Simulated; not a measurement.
## Single-point calculation, with input and output: MgO (part 1 of 2)

- system: MgO (slab, 24 atoms in the cell)
- method: DFT PBE+D3(BJ), scalar-relativistic, plane waves, PAW, no spin polarisation

The structure derives from an entry of the Crystallography Open Database. It belongs to a series of runs on one base structure; here: the slab at its places in the relaxed adsorbed structure. Figures and captions count atoms from 1; the log counts them from 0 in places.

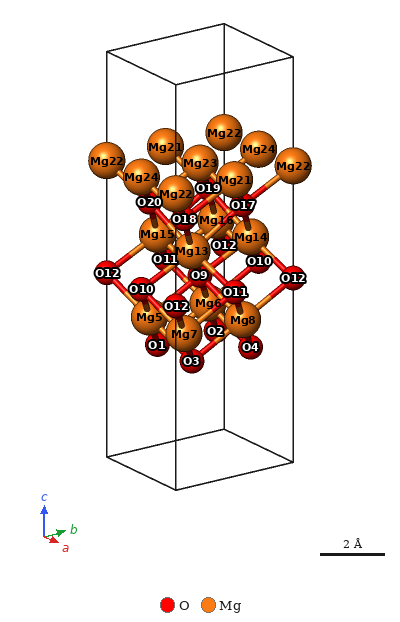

**Figure 1.** The structure as given in the input (ball-and-stick view of the cell of the calculation, with the vacuum cut short, seen slightly off an axis; atoms are numbered from 1 in the order of the input). An atom can appear more than once, as a periodic image. Near neighbours in the periodic cell (some may lie outside the picture): O has 3 Mg at 2.10 Å; Mg has 6 O at 2.05 to 2.19 Å; O has 6 Mg at 2.05 to 2.19 Å; Mg has 3 O at 2.06 Å.

The input:
```yaml
crystal:
  lattice:
    - [5.9506164706, 0.0, 0.0]
    - [-2.9753082353, 5.1533850317, 0.0]
    - [0.0, 0.0, 24.4485225033]
  atoms:
    - { symbol: O, position: [0.1666666667, 0.3333333333, 0.3272181376] }
    - { symbol: O, position: [0.1666666667, 0.8333333333, 0.3272181376] }
    - { symbol: O, position: [0.6666666667, 0.3333333333, 0.3272181376] }
    - { symbol: O, position: [0.6666666667, 0.8333333333, 0.3272181376] }
    - { symbol: Mg, position: [0.3333333333, 0.1666666667, 0.3769006695] }
    - { symbol: Mg, position: [0.3333333333, 0.6666666667, 0.3769006695] }
    - { symbol: Mg, position: [0.8333333333, 0.1666666667, 0.3769006695] }
    - { symbol: Mg, position: [0.8333333333, 0.6666666667, 0.3769006695] }
    - { symbol: O, position: [0.5, 0.5, 0.4265832015] }
    - { symbol: O, position: [0.5, 0.0, 0.4265832015] }
    - { symbol: O, position: [0.0, 0.5, 0.4265832015] }
    - { symbol: O, position: [0.0, 0.0, 0.4265832015] }
    - { symbol: Mg, position: [0.6666533752, 0.3333695825, 0.4723422039] }
    - { symbol: Mg, position: [0.6666592252, 0.8333225244, 0.4723480192] }
    - { symbol: Mg, position: [0.1667148666, 0.333371599, 0.4723421533] }
    - { symbol: Mg, position: [0.1666660497, 0.8333311329, 0.4723448014] }
    - { symbol: O, position: [0.8332870614, 0.6666319751, 0.5278108156] }
    - { symbol: O, position: [0.8333924796, 0.1667974246, 0.5278095547] }
    - { symbol: O, position: [0.3333400426, 0.6666337297, 0.527811776] }
    - { symbol: O, position: [0.3333681598, 0.1667424845, 0.5278034247] }
    - { symbol: Mg, position: [8.26201e-05, 0.500172927, 0.5742650978] }
    - { symbol: Mg, position: [-4.11704e-05, -8.3951e-06, 0.5741805945] }
    - { symbol: Mg, position: [0.5000195399, 0.5000421315, 0.5742667109] }
    - { symbol: Mg, position: [0.5000200186, -7.6635e-06, 0.5741869817] }
basis:
  ecutwfc: 420
kpoints:
  mp_grid: { grid: [3, 3, 1] }
hamiltonian:
  xc: pbe
  dispersion: d3bj
scf:
  occupations: { method: gaussian, width: 0.05 }
output:
  forces: true
  eigenvalues: true
  write_density: true
  volumetric_format: npy
efield:
  axis: 3
  dipole_correction: true
  ramp_width: 0.04
```

Launch command:
```bash
dft run input.yaml --threads 4 --pin off --max-ram 10240MiB --backend cpu --events-out ev --progress --plain --runs-dir out
```

What the program printed:
```
Warning: the atoms were moved onto the symmetric positions of the space group found under crystal.symmetry.tolerance 1.0e-5 (fractional; no operation is sought that the atoms, as they stand in a round, miss by more than twice it, and no atom is moved by as much as it), and the run uses the moved positions. Before a round's move an operation carried an atom to 1.67e-4 Å from where it should land, the largest such distance. Atom 21 (counting from 0) moved farthest, by 8.73e-5 Å; the longest move in fractions of the cell, of whichever atom, is 0.74 of the tolerance, in 1 round. To run the atoms as typed, lower crystal.symmetry.tolerance until the operations that they miss are no longer found, or set crystal.symmetry.detect: false (a key that needs symmetry detection or time reversal refuses this as the deck is read). The positions used, in the order of the run's atom list: position: [0.16666666665000002, 0.3333333333, 0.3272181376]; position: [0.16666666665000002, 0.8333333333, 0.3272181376]; position: [0.66666666665, 0.3333333333, 0.3272181376]; position: [0.66666666665, 0.8333333333, 0.3272181376]; position: [0.33333333335, 0.1666666667, 0.3769006695]; position: [0.33333333335, 0.6666666667, 0.3769006695]; position: [0.8333333333499999, 0.1666666667, 0.3769006695]; position: [0.83333333335, 0.6666666667, 0.3769006695]; position: [0.5, 0.5, 0.4265832015]; position: [0.5, 0.0, 0.4265832015]; position: [-4.912155819364501e-18, 0.5, 0.4265832015]; position: [-4.912155819364501e-18, 0.0, 0.4265832015]; position: [0.6666550538, 0.33337059075, 0.4723421786]; position: [0.6666612622, 0.8333225244, 0.4723480192]; position: [0.16671553695000002, 0.33337059075, 0.4723421786]; position: [0.16666556645000002, 0.8333311329, 0.4723448014]; position: [0.83329037425, 0.6666328524, 0.5278112958]; position: [0.8333987123, 0.1667974246, 0.5278095547]; position: [0.33334247815000007, 0.6666328524, 0.5278112958]; position: [0.33337124225000003, 0.1667424845, 0.5278034247]; position: [8.64634999999968e-5, 0.500172927, 0.5742650978]; position: [-3.4426250000045044e-5, -8.029300000042661e-6, 0.5741837881]; position: [0.50002106575, 0.5000421315, 0.5742667109]; position: [0.50002639695, -8.02929999995734e-6, 0.5741837881];
Engine: dft, aarch64-unknown-linux-gnu
Pseudopotentials: kind: paw
Pseudopotential: O, paw, valence charge 6, recommended cutoff 420 eV (normal), O.paw
Pseudopotential: Mg, paw, valence charge 10, recommended cutoff 420 eV (normal), Mg.paw
Functional definition: PBE
  parameter kappa = 0.804
  parameter beta = 0.06672455060314922
  exchange = pbe_x(kappa = kappa, mu = beta*pi^2/3)
  correlation = pbe_c(beta = beta)
Crystal: 24 atoms, lattice volume = 749.734 Å³
Basis set: ecut = 420 eV, 14625 PW (Γ), exchange–correlation on 80×80×360 points (8 copies of the dense FFT grid, shifted against one another)
Bands: 120, of which v1, the nominal top of the filled ones, is band 96 counted from 1 (95 counted from 0)
Symmetry: 2 space group operations
Space group: Cm (ITA 8), of the structure as read, at distance tolerance 9.1e-5 Å
k-points: 4 of 9 (time reversal used)
Non-local potential: O, projectors of the file, l = 0: 2, l = 1: 2, l = 2: 1
Non-local potential: Mg, projectors of the file, l = 0: 3, l = 1: 2, l = 2: 1
PAW form: soft (Blöchl's): semilocal exchange-correlation on the pseudo side does not see the compensation charge
PAW one-centre angular grid: O, 110 points (default); XC on 64 Gauss nodes
PAW one-centre angular grid: Mg, 110 points (default); XC on 64 Gauss nodes
Initial density: superposition of atomic densities (neutral atoms: chi_scale 0, normalization atom), corrected by the library's trained network
Initial wavefunctions: pseudopotential atomic-orbital guess
Functional: x = pbe(κ = 0.804, μ = 0.2195149727645171), c = pbe(β = 0.06672455060314922)
SCF iter   1: F=—  HF=-29913.953605 eV  |F-HF|=—  |Δ(HF+E_count)|=         —  Δρ=2.19e-2  dr2=4.44e1  ethr=1.77e-3  p=0.763 e·Å  D=1.84e-1 V/Å  ΔV_dip=-4.50 eV  dr2_dipole=1.86e1  V_vac-E_F(+/−)=5.08/9.58 eV  ⟨swp⟩=11.0  Hψ=2578  notcnv=0  defer=50
efield: sawtooth ramp at fractional position 0.9307 (placed from the atoms, in the widest stretch of the axis that holds none; the zero of the levels goes with the place), width 0.0400; the density the first Hamiltonian is built on has a dipole p = 0.763 e·Å; the dipole correction subtracts the counter field D = 1.84e-1 V/Å, which shifts the + side's vacuum level by -4.50 eV against the − side's; the planar-averaged density in the ramp window peaks in size at 9.1e-6 e/Å³
preconditioner: auto → LDOS  [insulator: Δε(μ)=0.258 eV  Ē_g=12.965 eV  σ=0.050 eV  W_gap=0.83  n_scr=136 (ndim 8)  ℏωp=13.3 eV  f_vac=0.616  D(μ)=9.42/eV (n_scr^D=52)  ε∞_Penn≈2.1  β→1.0]
SCF iter   2: F=—  HF=-30071.900895 eV  |F-HF|=—  |Δ(HF+E_count)|=    1.58e2  Δρ=2.15e-1  dr2=5.91e3  ethr=1.77e-3  p=3.244 e·Å  D=7.83e-1 V/Å  ΔV_dip=-19.14 eV  dr2_dipole=4.26e3  V_vac-E_F(+/−)=-3.48/15.66 eV  ⟨swp⟩=9.5  Hψ=1459  notcnv=0  defer=71  recentre
SCF iter   3: F=—  HF=-29913.064236 eV  |F-HF|=—  |Δ(HF+E_count)|=    1.59e2  Δρ=3.69e-3  dr2=2.89e0  ethr=1.77e-3  p=0.869 e·Å  D=2.10e-1 V/Å  ΔV_dip=-5.13 eV  dr2_dipole=1.17e0  V_vac-E_F(+/−)=4.64/9.78 eV  ⟨swp⟩=4.8  Hψ=1095  notcnv=0  defer=70
SCF iter   4: F=—  HF=-29913.004653 eV  |F-HF|=—  |Δ(HF+E_count)|=   5.96e-2  Δρ=6.70e-3  dr2=7.00e-1  ethr=1.50e-3  p=0.739 e·Å  D=1.78e-1 V/Å  ΔV_dip=-4.36 eV  dr2_dipole=8.60e-2  V_vac-E_F(+/−)=5.49/9.86 eV  ⟨swp⟩=3.5  Hψ=590  notcnv=0  defer=61
SCF iter   5: F=—  HF=-29913.061378 eV  |F-HF|=—  |Δ(HF+E_count)|=   5.67e-2  Δρ=3.72e-3  dr2=2.54e0  ethr=3.65e-4  p=0.585 e·Å  D=1.41e-1 V/Å  ΔV_dip=-3.45 eV  dr2_dipole=1.47e0  V_vac-E_F(+/−)=6.43/9.89 eV  ⟨swp⟩=3.0  Hψ=650  notcnv=0  defer=61  recentre
SCF iter   6: F=—  HF=-29912.997275 eV  |F-HF|=—  |Δ(HF+E_count)|=   6.41e-2  Δρ=3.44e-3  dr2=1.42e-1  ethr=3.65e-4  p=0.649 e·Å  D=1.57e-1 V/Å  ΔV_dip=-3.83 eV  dr2_dipole=1.77e-2  V_vac-E_F(+/−)=6.07/9.91 eV  ⟨swp⟩=2.8  Hψ=463  notcnv=0  defer=61
SCF iter   7: F=—  HF=-29913.103427 eV  |F-HF|=—  |Δ(HF+E_count)|=   1.06e-1  Δρ=1.27e-2  dr2=1.01e1  ethr=7.40e-5  p=0.686 e·Å  D=1.66e-1 V/Å  ΔV_dip=-4.05 eV  dr2_dipole=3.45e0  V_vac-E_F(+/−)=5.97/10.03 eV  ⟨swp⟩=3.8  Hψ=585  notcnv=0  defer=61  recentre
SCF iter   8: F=—  HF=-29912.976197 eV  |F-HF|=—  |Δ(HF+E_count)|=   1.27e-1  Δρ=2.79e-3  dr2=3.67e-1  ethr=7.40e-5  p=0.655 e·Å  D=1.58e-1 V/Å  ΔV_dip=-3.87 eV  dr2_dipole=3.66e-2  V_vac-E_F(+/−)=6.15/10.02 eV  ⟨swp⟩=2.0  Hψ=566  notcnv=0  defer=61
SCF iter   9: F=—  HF=-29912.972593 eV  |F-HF|=—  |Δ(HF+E_count)|=   3.60e-3  Δρ=3.86e-3  dr2=7.88e-1  ethr=7.40e-5  p=0.700 e·Å  D=1.69e-1 V/Å  ΔV_dip=-4.13 eV  dr2_dipole=1.68e-1  V_vac-E_F(+/−)=5.90/10.04 eV  ⟨swp⟩=2.5  Hψ=440  notcnv=0  defer=61  recentre
SCF iter  10: F=—  HF=-29912.971652 eV  |F-HF|=—  |Δ(HF+E_count)|=   9.41e-4  Δρ=6.80e-3  dr2=3.30e0  ethr=7.40e-5  p=0.783 e·Å  D=1.89e-1 V/Å  ΔV_dip=-4.62 eV  dr2_dipole=1.15e0  V_vac-E_F(+/−)=5.45/10.07 eV  ⟨swp⟩=3.2  Hψ=497  notcnv=0  defer=61
SCF iter  11: F=—  HF=-29912.970478 eV  |F-HF|=—  |Δ(HF+E_count)|=   1.17e-3  Δρ=5.07e-3  dr2=2.01e0  ethr=7.40e-5  p=0.851 e·Å  D=2.05e-1 V/Å  ΔV_dip=-5.02 eV  dr2_dipole=9.05e-1  V_vac-E_F(+/−)=5.00/10.02 eV  ⟨swp⟩=2.8  Hψ=455  notcnv=0  defer=61
SCF iter  12: F=—  HF=-29912.950998 eV  |F-HF|=—  |Δ(HF+E_count)|=   1.95e-2  Δρ=1.48e-3  dr2=1.61e-1  ethr=7.40e-5  p=0.908 e·Å  D=2.19e-1 V/Å  ΔV_dip=-5.36 eV  dr2_dipole=7.20e-2  V_vac-E_F(+/−)=4.69/10.05 eV  ⟨swp⟩=2.0  Hψ=566  notcnv=0  defer=61
SCF iter  13: F=—  HF=-29912.950733 eV  |F-HF|=—  |Δ(HF+E_count)|=   2.65e-4  Δρ=7.69e-4  dr2=4.52e-2  ethr=7.40e-5  p=0.930 e·Å  D=2.24e-1 V/Å  ΔV_dip=-5.49 eV  dr2_dipole=1.87e-2  V_vac-E_F(+/−)=4.59/10.07 eV  ⟨swp⟩=2.0  Hψ=457  notcnv=0  defer=61
SCF iter  14: F=—  HF=-29912.950561 eV  |F-HF|=—  |Δ(HF+E_count)|=   1.72e-4  Δρ=4.09e-4  dr2=1.23e-2  ethr=2.36e-5  p=0.931 e·Å  D=2.25e-1 V/Å  ΔV_dip=-5.49 eV  dr2_dipole=5.17e-3  V_vac-E_F(+/−)=4.58/10.07 eV  ⟨swp⟩=1.8  Hψ=482  notcnv=0  defer=61
SCF iter  15: F=—  HF=-29912.950513 eV  |F-HF|=—  |Δ(HF+E_count)|=   4.79e-5  Δρ=1.60e-4  dr2=1.61e-3  ethr=6.43e-6  p=0.931 e·Å  D=2.25e-1 V/Å  ΔV_dip=-5.49 eV  dr2_dipole=6.75e-4  V_vac-E_F(+/−)=4.57/10.07 eV  ⟨swp⟩=1.8  Hψ=496  notcnv=0  defer=61
SCF iter  16: F=—  HF=-29912.950505 eV  |F-HF|=—  |Δ(HF+E_count)|=   7.26e-6  Δρ=3.77e-5  dr2=5.61e-5  ethr=8.37e-7  p=0.931 e·Å  D=2.25e-1 V/Å  ΔV_dip=-5.49 eV  dr2_dipole=2.26e-5  V_vac-E_F(+/−)=4.58/10.07 eV  ⟨swp⟩=2.0  Hψ=474  notcnv=0  defer=61
SCF iter  17: F=—  HF=-29912.950280 eV  |F-HF|=—  |Δ(HF+E_count)|=   2.25e-4  Δρ=2.05e-5  dr2=1.66e-5  ethr=2.92e-8  p=0.931 e·Å  D=2.25e-1 V/Å  ΔV_dip=-5.49 eV  dr2_dipole=6.67e-6  V_vac-E_F(+/−)=4.58/10.07 eV  ⟨swp⟩=1.5  Hψ=514  notcnv=0  defer=61
SCF iter  18: F=—  HF=-29912.950280 eV  |F-HF|=—  |Δ(HF+E_count)|=   1.38e-7  Δρ=5.21e-6  dr2=1.87e-6  ethr=8.64e-9  p=0.931 e·Å  D=2.25e-1 V/Å  ΔV_dip=-5.49 eV  dr2_dipole=7.90e-7  V_vac-E_F(+/−)=4.58/10.07 eV  ⟨swp⟩=1.8  Hψ=484  notcnv=0  defer=61
SCF iter  19: F=-29912.950280 eV  HF=-29912.950280 eV  |F-HF|=4.10e-8  |Δ(HF+E_count)|=   4.34e-7  Δρ=2.82e-6  dr2=7.54e-8  ethr=5.21e-11  p=0.931 e·Å  D=2.25e-1 V/Å  ΔV_dip=-5.49 eV  dr2_dipole=1.16e-8  V_vac-E_F(+/−)=4.58/10.07 eV  ⟨swp⟩=22.2  Hψ=3309  notcnv=0
SCF 1 converged in 19 iterations: F = -29912.950280 eV  dr2 = 7.54e-8
  greatest PAW one-centre occupation: 1.000 electrons in one spin orbital (limit 2), on the Mg atom at site 14 (counted from 0), in its partial waves of l = 0
```

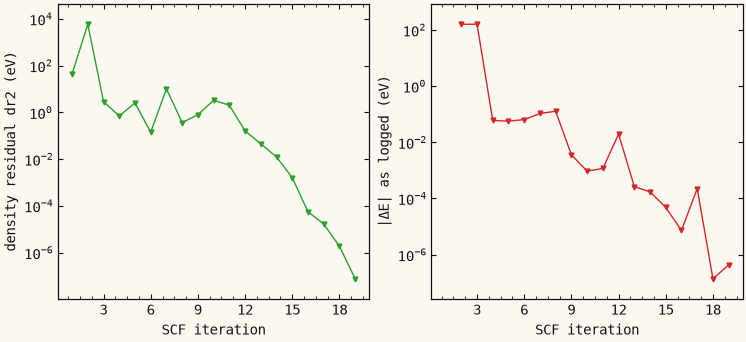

**Figure 2.** Convergence of the self-consistent field: density residual dr2 and size of the energy change against the SCF iteration. The residual falls unevenly and jumps up by a factor of two or more 5 times on the way down.

```
SCF converged after 19 iterations
Free energy (F): -29912.950280 eV
Harris-Foulkes:  -29912.950280 eV  (|F-HF|=4.10e-8)
Internal energy: -29912.916316 eV  (E = F + TS)
E sigma→0 (E₀):  -29912.933298 eV
Entropy (-TS):   -0.033965 eV (-1.415 meV/atom)
Fermi energy:    -1.999386 eV
Dipole field:    D = 0.224542 V/Å  (p = 0.930343 e·Å, saw-weighted, corrected)
Work function:   Φ+ = 4.5768 eV   Φ− = 10.0665 eV
Levels:          The Fermi level and band energies are counted from a zero that moves with the ramp; work functions are not
--- Per-component energies (eV) ---
  E_band       = -5827.489165
  E_kinetic    = 3035.208444
  E_local      = -239401.157372  (includes V_loc(G=0)·N_el)
  E_nonlocal   = 1718.722517
  E_hartree    = 115584.750441
  E_xc         = -1246.557917
  E_vxc        = -1596.167465  (∫ρ·V_xc dr)
  E_paw        = -5396.808394  (= ΣΔE_a)
  E_vpaw       = -747.470578  (= ΣTr[D̂ρ^β])
  E_aug_tail   = 0.029251  (compensation charges beyond the density's cutoff)
  E_efield     = 0.104450  (sawtooth field / dipole correction)
  E_vefield    = -6.131133  (∫n·V_field dr)
  E_ewald      = 95797.788516
  E_disp       = -4.996254  (pairwise vdW)
  E_smearing   = -0.033965  (= −TS)
  E_closure    = 0.000000  (closes the sum)
  Σ components = -29912.950280   (vs F -29912.950280, Δ=0.00e0)
--- Forces (eV/Å), atoms counted from 1 ---
  atom   1  O      0.00007541    -0.00001730     1.29749913
  atom   2  O      0.00000000     0.00004281     1.29744499
  atom   3  O     -0.00007541    -0.00001730     1.29749913
  atom   4  O      0.00000000    -0.00005297     1.29748792
  atom   5  Mg     0.00000000    -0.00024262    -2.73700974
  atom   6  Mg    -0.00019122     0.00017281    -2.73692322
  atom   7  Mg     0.00000000     0.00008830    -2.73610598
  atom   8  Mg     0.00019122     0.00017281    -2.73692322
  atom   9  O      0.00000000     0.00107010     1.44066638
  atom  10  O      0.00001728    -0.00008759     1.44303022
  atom  11  O      0.00000000     0.00085346     1.44148179
  atom  12  O     -0.00001728    -0.00008759     1.44303022
  atom  13  Mg     0.00274923    -0.00037310    -0.00843376
  atom  14  Mg     0.00000000     0.00072442    -0.01220754
  atom  15  Mg    -0.00274923    -0.00037310    -0.00843376
  atom  16  Mg     0.00000000    -0.00077614    -0.01188431
  atom  17  O      0.00080074     0.00320311     0.00672519
  atom  18  O      0.00000000    -0.00322631     0.00745047
  atom  19  O     -0.00080074     0.00320311     0.00672519
  atom  20  O      0.00000000    -0.00292211     0.00790946
  atom  21  Mg     0.00000000    -0.00588948    -0.00365793
  atom  22  Mg     0.00094755     0.00353130     0.00387166
  atom  23  Mg     0.00000000    -0.00253871    -0.00311266
  atom  24  Mg    -0.00094755     0.00353130     0.00387166
  max |Σ_I F_I| component: 1.08e-5 eV/Å
--- Band table (eV) ---
```

Cost: the PBE+D3(BJ) single point behind this (24 atoms in its input) needed 21 s on 4 threads of Arm Neoverse V1, with a peak memory of 1.7 GiB. The host was shared, and the program was a development build.
